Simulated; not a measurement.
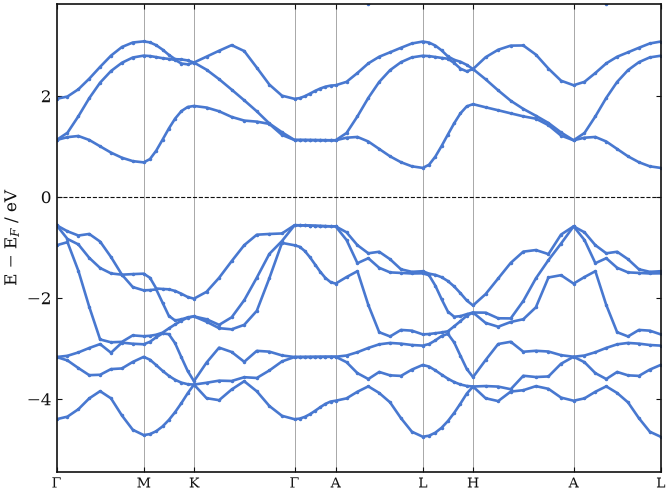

Band structure. Energies are counted from the Fermi level. The path runs straight from each named point to the next.

Which of these calculations gave it?
A. Sc, space group Im-3m, 1 atom in the cell; PBE+SOC
B. MnS, space group Fm-3m, 2 atoms in the cell; PBE
C. ZrS2, space group P-3m1, 3 atoms in the cell; PBE

C. The bands leave a gap. The gap along this path is 1.14 eV and indirect, from the valence-band top at Γ to the conduction-band bottom at L; the smallest direct gap is 1.69 eV, at Γ. Two bands meet at the valence-band top at Γ: it is doubly degenerate (spin aside). The top valence band spans 1.6 eV and the lowest conduction band 1.3 eV. A hexagonal (primitive) lattice: the path Γ–M–K–Γ–A–L–H–A–L runs through the special points of its Brillouin zone.

Method: DFT, PBE, all-electron PAW with datasets made for the crystal, scalar-relativistic, no spin polarisation, 12×12×7 k mesh.

Cost: 3 timed runs behind this needed 12 to 32 s of wall time each, on one thread (processor not recorded). The program was a development build.
